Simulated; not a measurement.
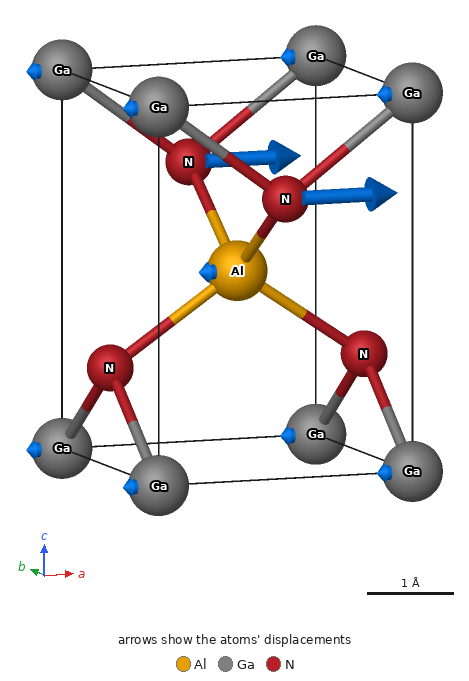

One vibrational mode of crystalline AlGaN2 at the zone centre. Displacements are drawn as blue arrows; their common scale and sign are arbitrary. The picture is a ball-and-stick view of the cell of the calculation, seen slightly off an axis.

Method: DFT PBE, scalar-relativistic, plane waves, PAW. Settings: plane-wave cutoff 420 eV; k-point mesh 8 × 8 × 6; occupations fixed; no spin polarisation.

Frequencies are those without the non-analytic (LO–TO) term.

> Give the symmetry, activity and frequency of this mode.

This is the E mode (doubly degenerate; one member of the set is drawn) at 552 cm⁻¹, optical level 3 of 6, counted from below, infrared- and Raman-active by symmetry. All motion is along a; it stretches the Ga–N bonds (1.97 Å); the kinetic energy is shared as N 87 %, Ga 8 %, Al 5 %. Its infrared intensity is 36 (D/Å)²/amu for the set.

The PBE phonon run behind this needed 3.8 min (wall time) on one thread of Intel Xeon 6975P-C (Granite Rapids), with a peak memory of 0.95 GiB. The host was shared with other jobs. The program was a development build.
